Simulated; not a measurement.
What is the Fermi surface of LuC2 (I4/mmm)?

Input

```yaml
crystal:
  lattice:
    - [-1.782956, 1.782956, 3.02895]
    - [1.782956, -1.782956, 3.02895]
    - [1.782956, 1.782956, -3.02895]
  atoms:
    - { symbol: Lu, position: [0.0, 0.0, 0.0] }
    - { symbol: C, position: [0.607937, 0.607937, 0.0] }
    - { symbol: C, position: [0.392063, 0.392063, 0.0] }
basis:
  ecutwfc: 420
kpoints:
  mp_grid: { grid: [16, 16, 16] }
hamiltonian:
  xc: pbe
scf:
  occupations: { method: gaussian, width: 0.05 }
output:
  forces: true
  eigenvalues: true
  eigenstates:
    nscf_kmesh: { grid: [24, 24, 24] }
    top_band: c6
    de_dk: true
    localisation: true
  stress: true
checkpoint:
  write: ck
  compress: false
  write_wavefunctions: false
  write_every: 100000
```

Command:

```sh
dft run input.yaml --threads 1 --pin off --max-ram 3072MiB --backend cpu --events-out ev --progress --plain --runs-dir out
```

Level of theory: DFT PBE, scalar-relativistic, plane waves, PAW; levels and slopes on a dense k mesh at the converged density. No spin polarisation. k mesh for the levels: 24×24×24. Cell and positions as given, without relaxation. The cell comes from a database of computed structures, not from a measurement.

Two bands cross the Fermi level; this is a three-dimensional metal. The density of states at the Fermi level is 0.70 states/eV per primitive cell. The intraband plasma frequencies along the cartesian axes x, y and z of the cell as given are 6.5, 6.5 and 7.5 eV.

Band 17: one electron pocket centred at M (2.9 % of the zone) and an open network that joins neighbouring zones in all directions (the band is filled at Γ, M, X and P and empty at N); mean Fermi speed 10 × 10⁵ m/s; weight C (66 %) and Lu (34 %).
Band 18: one electron pocket centred at Γ (1.7 % of the zone) and two electron pockets centred at P (each 0.14 % of the zone); mean Fermi speed 8.5 × 10⁵ m/s.
A pocket cut by a face of the zone is counted once with the part on the opposite face.
Weights are shares of the states' density in the atoms' Voronoi cells.

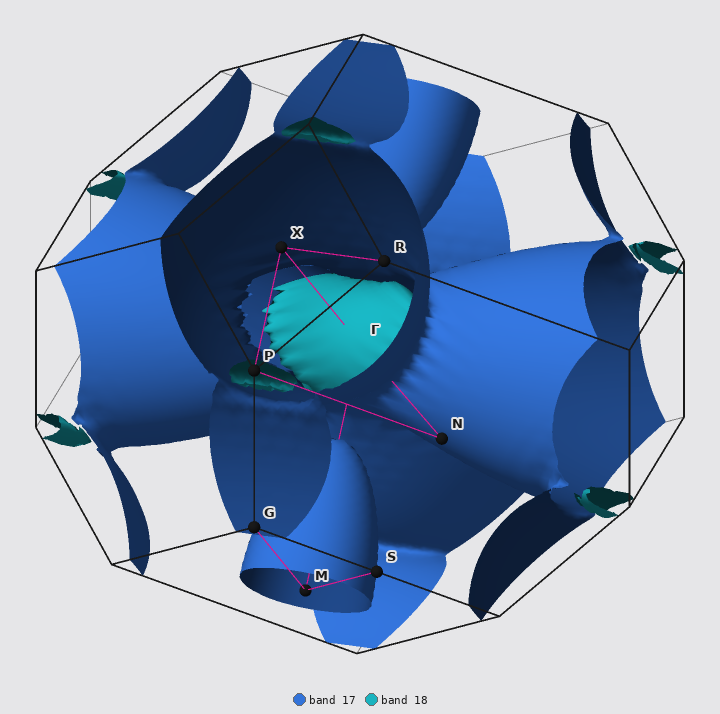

Each colour is one band. The brighter face of a sheet looks towards empty states.

Spin-orbit coupling is left out; with Lu it can split, shift or remove sheets. The mesh is coarse (steps of 0.10 Å⁻¹). Necks and pockets thinner than about two mesh steps aren't resolved, so separate pockets may in truth be joined.

Cost: 62 s on 1 thread of Arm Neoverse V1 (shared host), peak memory 0.68 GiB.
